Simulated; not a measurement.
## Band-structure calculation of Pb$_{2}$O

System: Pb$_{2}$O (6 atoms in the cell).
Method: DFT r2SCAN, scalar-relativistic, plane waves, PAW, no spin polarisation.

The structure derives from an entry of the Crystallography Open Database. Figures and captions count atoms from 1; the log counts them from 0 in places.

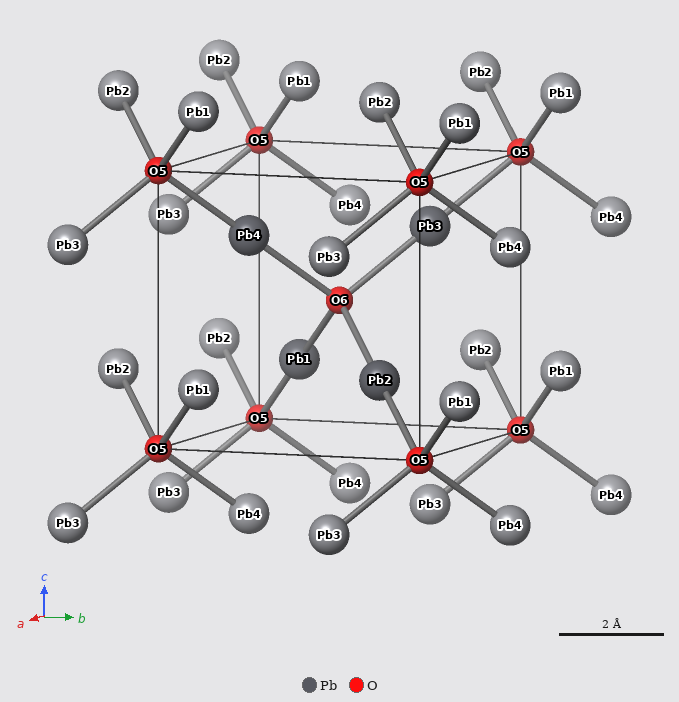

The input geometry (ball-and-stick view of the cell of the calculation, seen slightly off an axis; neighbours outside the cell are drawn fainter; atoms are numbered from 1 in the order of the input).

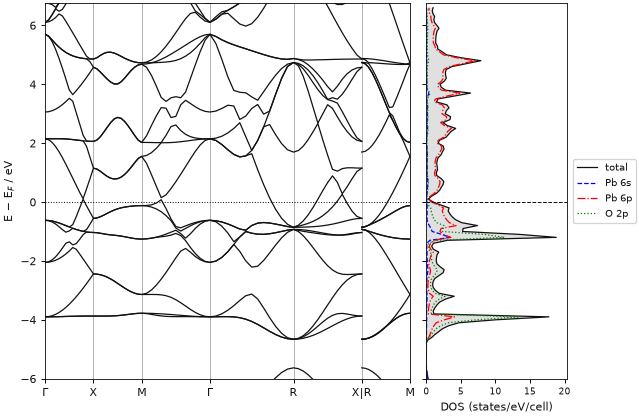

Band structure along Γ–X–M–Γ–R–X|R–M and density of states (projected on Löwdin-orthogonalised atomic shells), with energies from the Fermi level. Bands cross the Fermi level: a metal at this level of theory.

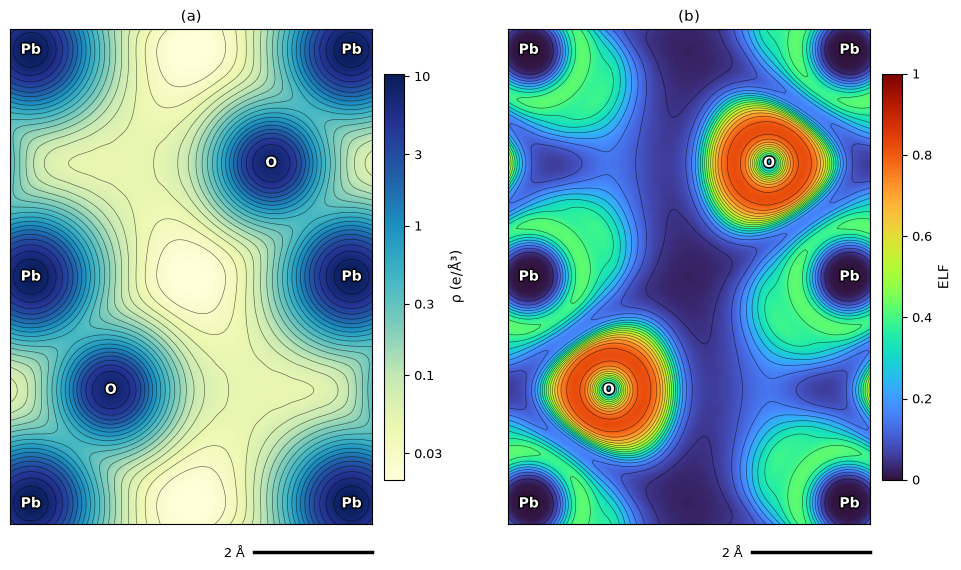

(a) valence charge density (pseudo); (b) ELF on the (011) plane of the conventional cell. The plane passes through Pb and O nuclei. Pb–O (2.34 Å): ρ is about 0.43 e/Å³ halfway; the ELF is about 0.15 at the midpoint; no shared pair; the contact is polar. Away from the nuclei the density in this plane falls to 0.02 e/Å³ at its lowest. In a PAW calculation such maps are meaningful between the atoms, not at the nuclei.

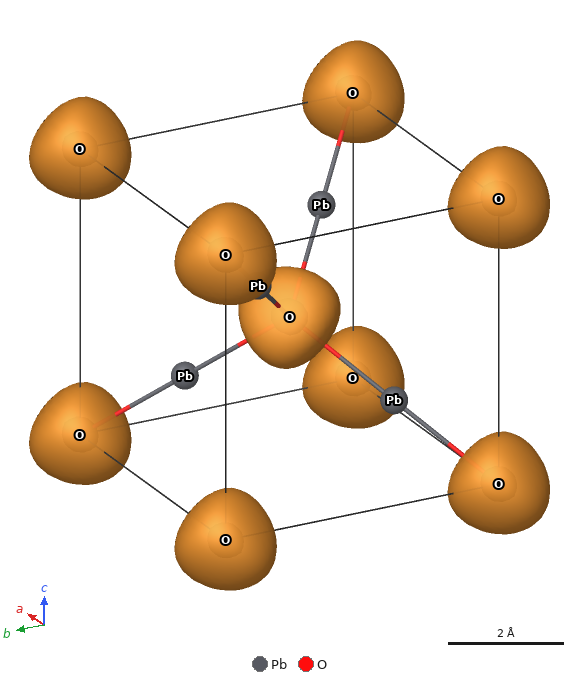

Isosurface of the electron localisation function at 0.65 (orange), seen at an oblique angle. Core shells and regions of very low density are left out. Sticks mark near contacts. The outline is the cell set on symmetry axes. Values along some short contacts: Pb–O (2.34 Å): the ELF is about 0.15 at the midpoint (a polar contact without a shared pair, in a metal).

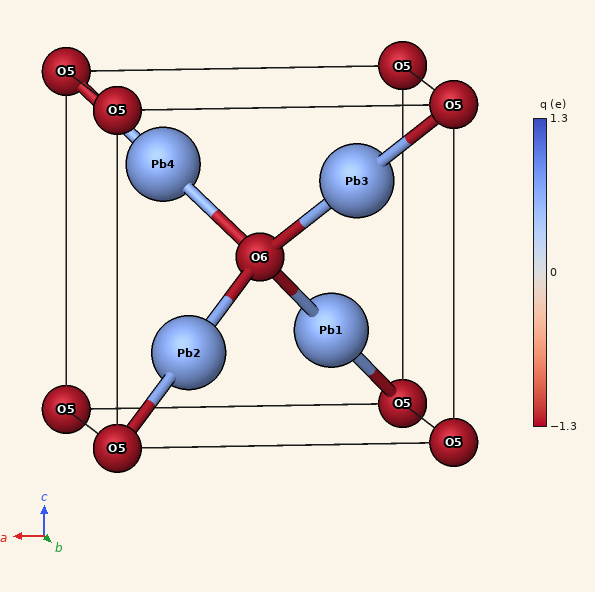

Bader charges, as the colour of each atom (ball-and-stick view of the cell of the calculation, seen at an oblique angle; atoms are numbered from 1 in the order of the input). By element: Pb +0.62 and O −1.25 e.

The input that produced these results follows, with the program's output.

## Input
```yaml
crystal:
  lattice:
    - [5.4121477116, 0.0, 0.0]
    - [0.0, 5.4121477116, 0.0]
    - [0.0, 0.0, 5.4121477116]
  atoms:
    - { symbol: Pb, position: [0.25, 0.25, 0.25] }
    - { symbol: Pb, position: [0.75, 0.75, 0.25] }
    - { symbol: Pb, position: [0.25, 0.75, 0.75] }
    - { symbol: Pb, position: [0.75, 0.25, 0.75] }
    - { symbol: O, position: [0.0, 0.0, 0.0] }
    - { symbol: O, position: [0.5, 0.5, 0.5] }
basis:
  ecutwfc: 500
kpoints:
  mp_grid: { grid: [8, 8, 8] }
  band_path:
    path:
      - [[0.0, 0.0, 0.0], [0.0, 0.5, 0.0], [0.5, 0.5, 0.0], [0.0, 0.0, 0.0], [0.5, 0.5, 0.5], [0.0, 0.5, 0.0]]
      - [[0.5, 0.5, 0.5], [0.5, 0.5, 0.0]]
    npoints: 14
hamiltonian:
  xc: r2scan
scf:
  occupations: { method: gaussian, width: 0.1 }
  n_extra_bands: 15
output:
  forces: true
  stress: true
  eigenvalues: true
  populations: true
  dos: { projected: true, de: 0.02, nscf_kmesh: { grid: [12, 12, 12] } }
  bader: true
  write_density: true
  write_potential: true
  elf: true
  volumetric_format: npy
```

Launch command:
```bash
dft run input.yaml --threads 1 --pin off --max-ram 2560MiB --backend cpu --events-out ev --progress --plain --runs-dir out
```

## What the program printed
```
scf.n_extra_bands = 15 over 34 filled bands (N_el = 68.0): the run solves 49 bands
Engine: dft, x86_64-unknown-linux-gnu
Pseudopotentials: kind: paw
Pseudopotential: Pb, paw, valence charge 14, recommended cutoff 500 eV (meta_gga), Pb.paw
Pseudopotential: O, paw, valence charge 6, recommended cutoff 500 eV (meta_gga), O.paw
Functional definition: r2SCAN
  parameter k0 = 0.174
  parameter k1 = 0.065
  parameter a1 = 4.9479
  exchange = r2scan_x(k0 = k0, k1 = k1, a1 = a1)
  correlation = r2scan_c
Crystal: 6 atoms, lattice volume = 158.529 Å³
Basis set: ecut = 500 eV, 3959 PW (Γ), exchange–correlation on 160×160×160 points (64 copies of the dense FFT grid, shifted against one another)
Bands: 49, of which v1, the nominal top of the filled ones, is band 34 counted from 1 (33 counted from 0)
Symmetry: 48 space group operations
Space group: Pn-3m (ITA 224), of the structure as read, at distance tolerance 5.4e-5 Å
k-points: 35 of 512
Non-local potential: Pb, projectors of the file, l = 0: 2, l = 1: 2, l = 2: 2, l = 3: 2
Non-local potential: O, projectors of the file, l = 0: 2, l = 1: 2, l = 2: 1
PAW form: soft (Blöchl's): semilocal exchange-correlation on the pseudo side does not see the compensation charge
PAW frozen core: Pb, regenerated for the run's functional (the file was generated under x = pbe(κ = 0.804, μ = 0.2195149727645171), c = pbe(β = 0.06672455060314922))
PAW frozen core: O, regenerated for the run's functional (the file was generated under x = pbe(κ = 0.804, μ = 0.2195149727645171), c = pbe(β = 0.06672455060314922))
PAW one-centre angular grid: Pb, 590 points (default); XC on 160 Gauss nodes
PAW one-centre angular grid: O, 302 points (default); XC on 160 Gauss nodes
Initial density: superposition of atomic densities (neutral atoms: chi_scale 0, normalization atom), corrected by the library's trained network
Initial wavefunctions: pseudopotential atomic-orbital guess
Functional: x = r2scan, c = r2scan; τ floored in thin density (d = 2e-4 eV/Å³)
SCF iter   1: F=—  HF=-48817.865885 eV  |F-HF|=—  |Δ(HF+E_count)|=         —  Δρ=7.40e-3  dr2=7.77e-2  dr2_τ=9.04e-2  ethr=1.77e-3  ⟨swp⟩=7.5  Hψ=8459  notcnv=0  defer=143
preconditioner: auto → Kerker (q_TF=auto, 2.369 Å⁻¹)  [metal: Δε(μ)=0.056 eV  Ē_g=18.415 eV  σ=0.100 eV  W_gap=0.30  n_scr=32 (ndim 8)  ℏωp=24.3 eV  f_vac=0.010  D(μ)=1.55/eV (n_scr^D=6)]
SCF iter   2: F=—  HF=-48817.960961 eV  |F-HF|=—  |Δ(HF+E_count)|=   9.51e-2  Δρ=4.26e-3  dr2=2.38e-2  dr2_τ=6.02e-4  ethr=1.14e-4  ⟨swp⟩=2.0  Hψ=3420  notcnv=0  defer=290
SCF iter   3: F=—  HF=-48817.957004 eV  |F-HF|=—  |Δ(HF+E_count)|=   3.96e-3  Δρ=1.44e-3  dr2=2.43e-3  dr2_τ=2.09e-4  ethr=3.50e-5  ⟨swp⟩=3.0  Hψ=2583  notcnv=0  defer=290
SCF iter   4: F=—  HF=-48817.957951 eV  |F-HF|=—  |Δ(HF+E_count)|=   9.47e-4  Δρ=1.43e-3  dr2=3.91e-3  dr2_τ=3.68e-4  ethr=3.58e-6  ⟨swp⟩=2.8  Hψ=2679  notcnv=0  defer=290
SCF iter   5: F=—  HF=-48817.957429 eV  |F-HF|=—  |Δ(HF+E_count)|=   5.21e-4  Δρ=5.73e-4  dr2=8.17e-4  dr2_τ=8.29e-6  ethr=3.58e-6  ⟨swp⟩=2.0  Hψ=1653  notcnv=0  defer=290
SCF iter   6: F=—  HF=-48817.957380 eV  |F-HF|=—  |Δ(HF+E_count)|=   4.97e-5  Δρ=1.09e-4  dr2=2.82e-5  dr2_τ=5.71e-7  ethr=1.20e-6  ⟨swp⟩=2.0  Hψ=1697  notcnv=0  defer=290
SCF iter   7: F=—  HF=-48817.957390 eV  |F-HF|=—  |Δ(HF+E_count)|=   1.04e-5  Δρ=4.61e-5  dr2=4.22e-6  dr2_τ=2.11e-7  ethr=4.15e-8  ⟨swp⟩=2.3  Hψ=1943  notcnv=0  defer=290
SCF iter   8: F=—  HF=-48817.957391 eV  |F-HF|=—  |Δ(HF+E_count)|=   9.90e-7  Δρ=1.06e-5  dr2=1.97e-7  dr2_τ=2.98e-9  ethr=6.21e-9  ⟨swp⟩=3.0  Hψ=2642  notcnv=0  defer=290
SCF iter   9: F=-48817.957391 eV  HF=-48817.957391 eV  |F-HF|=1.33e-8  |Δ(HF+E_count)|=   1.20e-7  Δρ=3.24e-6  dr2=1.97e-8  dr2_τ=1.30e-9  ethr=1.47e-10  ⟨swp⟩=18.9  Hψ=14765  notcnv=0
SCF 1 converged in 9 iterations: F = -48817.957391 eV  dr2 = 1.97e-8
  greatest PAW one-centre occupation: 0.983 electrons in one spin orbital (limit 2), on the Pb atom at site 2 (counted from 0), in its partial waves of l = 2
NSCF: frozen V_eff on 86 k-points
NSCF: frozen V_eff on 84 k-points
SCF converged after 9 iterations
Free energy (F): -48817.957391 eV
Harris-Foulkes:  -48817.957391 eV  (|F-HF|=1.33e-8)
Internal energy: -48817.949333 eV  (E = F + TS)
E sigma→0 (E₀):  -48817.953362 eV
Entropy (-TS):   -0.008058 eV (-1.343 meV/atom)
Fermi energy:    7.816065 eV
--- Per-component energies (eV) ---
  E_band       = -317.290703
  E_kinetic    = 1499.141507
  E_local      = -5464.230902  (includes V_loc(G=0)·N_el)
  E_nonlocal   = 1500.785332
  E_hartree    = 2161.674577
  E_xc         = -975.699533
  E_vxc        = -786.304695  (∫ρ·V_xc dr)
  E_paw        = -42054.560754  (= ΣΔE_a)
  E_vpaw       = -1446.077958  (= ΣTr[D̂ρ^β])
  E_aug_tail   = 0.002144  (compensation charges beyond the density's cutoff)
  E_vtau       = 56.049591  (kinetic-family band-sum trace: ∫τ·v_τ [+ j·A + Jᵃ·Aᵃ] dr)
  E_ewald      = -5488.859831
  E_core_change = 3.798128  (= ΣΔE_core)
  E_smearing   = -0.008058  (= −TS)
  E_closure    = 0.000000  (closes the sum)
  Σ components = -48817.957391   (vs F -48817.957391, Δ=0.00e0)
--- Forces (eV/Å), atoms counted from 1 ---
  atom   1  Pb     0.00000000    -0.00000000    -0.00000000
  atom   2  Pb     0.00000000     0.00000000     0.00000000
  atom   3  Pb     0.00000000    -0.00000000     0.00000000
  atom   4  Pb     0.00000000    -0.00000000    -0.00000000
  atom   5  O      0.00000000     0.00000000     0.00000000
  atom   6  O      0.00000000     0.00000000    -0.00000000
  max |Σ_I F_I| component: 1.73e-18 eV/Å
--- Stress (GPa, compression-positive) ---
       -0.018791       0.000000       0.000000
        0.000000      -0.018791       0.000000
        0.000000       0.000000      -0.018791
  P = ⅓ Tr σ = -0.0188 GPa (-0.188 kbar)
--- Band table (eV; the first three rows and the last of 35) ---
  k-point 0: bands = ["-11.6331", "-10.6041", "-9.3275", "-9.3275", "-9.2731", "-9.2731", "-9.2731", "-9.2003", "-9.2003", "-9.2003", "-9.1396", "-9.1396", "-9.1396", "-9.1153", "-9.1153", "-9.0272", "-9.0272", "-9.0272", "-9.0190", "-9.0190", "-9.0190", "-8.1407", "-0.5874", "0.2595", "0.2595", "0.2595", "3.9171", "3.9171", "3.9171", "5.7664", "5.7664", "7.1952", "7.1952", "7.1952", "9.9622", "9.9622", "9.9622", "10.8730", "13.5139", "13.5139", "13.5139", "13.9189", "13.9189", "13.9189", "14.5698", "14.5698", "15.2065", "15.2065", "15.2065"]
  k-point 1: bands = ["-11.6060", "-10.6703", "-9.3238", "-9.3201", "-9.2712", "-9.2686", "-9.2686", "-9.1941", "-9.1941", "-9.1841", "-9.1460", "-9.1429", "-9.1429", "-9.1177", "-9.1126", "-9.0319", "-9.0319", "-9.0319", "-9.0217", "-9.0217", "-8.9700", "-8.1588", "-0.6052", "0.1571", "0.2672", "0.2672", "3.9220", "3.9220", "4.0301", "5.8642", "6.0162", "7.0273", "7.1246", "7.1246", "9.6186", "9.9662", "9.9662", "11.0026", "12.8586", "13.1338", "13.1338", "14.1382", "14.3678", "14.4776", "14.4776", "15.0511", "15.2715", "15.2715", "15.3221"]
  k-point 2: bands = ["-11.5260", "-10.8332", "-9.3135", "-9.2991", "-9.2701", "-9.2565", "-9.2565", "-9.1773", "-9.1773", "-9.1663", "-9.1647", "-9.1516", "-9.1516", "-9.1247", "-9.1048", "-9.0496", "-9.0496", "-9.0442", "-9.0245", "-9.0245", "-8.8259", "-8.2152", "-0.6353", "-0.0839", "0.2863", "0.2863", "3.9328", "3.9328", "4.3464", "6.1544", "6.4637", "6.8370", "6.9699", "6.9699", "8.8627", "9.9493", "9.9493", "11.3387", "11.6187", "12.8309", "12.8309", "13.7613", "14.7614", "14.8873", "14.8873", "15.7241", "15.8727", "15.8727", "16.2205"]
  k-point 34: bands = ["-11.6258", "-10.6163", "-9.2721", "-9.2721", "-9.2721", "-9.2539", "-9.2539", "-9.2539", "-9.1866", "-9.1866", "-9.1866", "-9.1591", "-9.1591", "-9.1357", "-9.1357", "-9.0407", "-9.0407", "-9.0407", "-9.0330", "-9.0330", "-9.0330", "-7.8874", "-0.4865", "-0.4865", "-0.4865", "2.1846", "3.1549", "3.1549", "3.1549", "6.8872", "6.8872", "6.8872", "6.9584", "6.9584", "6.9584", "9.5121", "12.5543", "12.5543", "12.5543", "12.6900", "12.6900", "15.9269", "15.9269", "15.9269", "16.2004", "16.2004", "16.2004", "18.2636", "18.2636"]
--- Löwdin populations: 6 sites ---
  site symbol       q [e]
     0     Pb     13.5265
     1     Pb     13.5265
     2     Pb     13.5265
     3     Pb     13.5265
     4      O      6.8215
     5      O      6.8215
  spilling = 0.003693 (of n_electrons = 68.000000)
--- Bader charges: 6 sites ---
  site symbol  charge [e]  shift [e]
     0     Pb      0.6244     0.0002
     1     Pb      0.6244     0.0002
     2     Pb      0.6244     0.0002
     3     Pb      0.6244     0.0002
     4      O     -1.2488     0.0003
     5      O     -1.2488     0.0003
  estimated error of the sums over rays = 2.8e-4 e
```

## File bader_charges.tsv
```
# site	symbol	x_ang	y_ang	z_ang	partial_charge_e	electrons	volume_ang3	relative_density_drop	shared_charge_e	partial_wave_shift_e
# quadrature_error_electrons = 2.8e-4
0	Pb	1.3530	1.3530	1.3530	0.62441	81.37559	32.27	-	0.62441	0.00016
1	Pb	4.0591	4.0591	1.3530	0.62441	81.37559	32.27	-	0.62441	0.00016
2	Pb	1.3530	4.0591	4.0591	0.62441	81.37559	32.27	-	0.62441	0.00016
3	Pb	4.0591	1.3530	4.0591	0.62440	81.37560	32.27	-	0.62440	0.00016
4	O	0.0000	0.0000	0.0000	-1.24880	9.24880	14.73	-	-1.24880	0.00032
5	O	2.7061	2.7061	2.7061	-1.24882	9.24882	14.73	-	-1.24882	0.00032
```

## File populations.tsv
```
# site	symbol	l	j	q
# orbitals = lowdin
# n_electrons = 68.000000
# spilling = 0.003693
0	Pb	0_6S	-	1.840012
0	Pb	1_6P	-	1.692222
0	Pb	2_5D	-	9.994257
1	Pb	0_6S	-	1.840012
1	Pb	1_6P	-	1.692222
1	Pb	2_5D	-	9.994257
2	Pb	0_6S	-	1.840012
2	Pb	1_6P	-	1.692222
2	Pb	2_5D	-	9.994257
3	Pb	0_6S	-	1.840012
3	Pb	1_6P	-	1.692222
3	Pb	2_5D	-	9.994257
4	O	0_2S	-	1.833047
4	O	1_2P	-	4.988403
5	O	0_2S	-	1.833047
5	O	1_2P	-	4.988403
```

## Results in brief

- outcome: converged
- space group (tolerance 0.01 Å): Pn-3m (224)
- electrons treated: 68
- free energy: −48817.9574 eV
- Fermi energy: 7.816 eV
- gap on the k-point mesh: none (metallic)
- pressure: −0.02 GPa
- largest force (length of the vector): under 0.001 eV/Å
- hardware: 1 thread of Intel Xeon @ 2.50GHz (Skylake/Cascade Lake), 189 GiB of memory available, shared host
- wall time: 6.1 min
- peak memory: 0.92 GiB

## Remarks

Spin–orbit coupling is left out, which matters for Pb.
